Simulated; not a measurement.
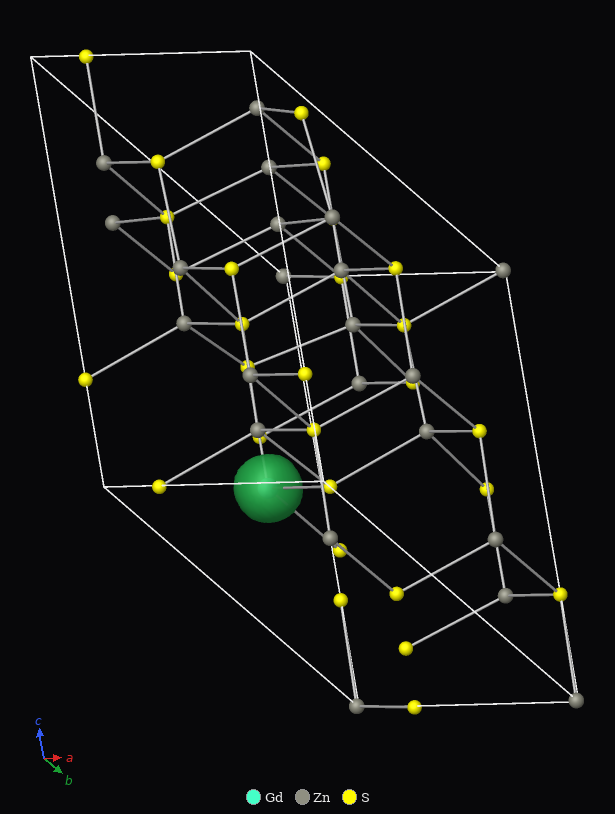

GdZn15S16 (cell with a defect). Isosurfaces of the spin density at +1 (green) and −1 e/Å³ (red), seen at an oblique angle. Sticks mark near contacts.

Spin-polarised.

Level of theory: DFT PBEsol, scalar-relativistic, plane waves, PAW.

Core electrons are frozen (PAW), and the valence fields are smoothed inside the atomic spheres.

```xyz
32
Lattice="-5.3561 -5.3561 5.3561 5.3561 5.3561 5.3561 -5.3561 5.3561 -5.3561" Properties=species:S:1:pos:R:3 pbc="T T T"
Gd    0.0000    2.6781    2.6781
Zn   -5.3261    5.3096    0.0465
Zn   -2.6315    8.0042    0.0465
Zn   -5.3561    2.6781    2.6781
Zn   -2.7246    5.4027    2.7081
Zn   -5.3561    2.6781   -2.6781
Zn   -5.3261    0.0465    5.3096
Zn   -2.7246    2.7081    5.4027
Zn   -5.3862    0.0465    0.0465
Zn   -2.7246    2.6480   -0.0465
Zn   -2.6315    0.0465    8.0042
Zn   -5.3561   -2.6781    2.6781
Zn   -2.7246   -0.0465    2.6480
Zn   -5.3862    5.3096    5.3096
Zn   -7.9877    2.7081   -0.0465
Zn   -7.9877   -0.0465    2.7081
S    -9.2038    1.1696    1.1696
S    -4.0355    4.0128   -1.3574
S    -6.6908    1.3574    3.9987
S    -4.0214    1.3575    1.3575
S    -1.5085    4.1865    1.1696
S     1.3206    6.6995    1.3575
S    -4.0355   -1.3574    4.0128
S    -1.5085    1.1696    4.1865
S     1.5085    4.1865    4.1865
S    -6.6768   -3.9987    4.0128
S    -6.6908    3.9987    1.3574
S     1.3206    1.3575    6.6995
S    -6.6768    4.0128   -3.9987
S    -4.0215    3.9987    3.9987
S    -1.3206    6.6996    3.9987
S    -1.3206    3.9987    6.6996
```

Where is the spin, and how is it ordered?

Answer. The spin density sits on Gd: +6.5 μB in one cell of 32 atoms: a single local moment. The cell of the calculation (32 atoms) carries 6.0 μB of net spin moment. Only one sign reaches the isovalue.

Cost: the PBEsol relaxation behind this (32 atoms in its input) took 87 s of wall time on 8 threads of Arm Neoverse V1, with a peak memory of 2.3 GiB. Command: `dft run input.yaml --threads 8 --pin off --max-ram 16384MiB --backend cpu --events-out ev --progress --plain --runs-dir out`. The host was shared with other jobs. The program was a development build.
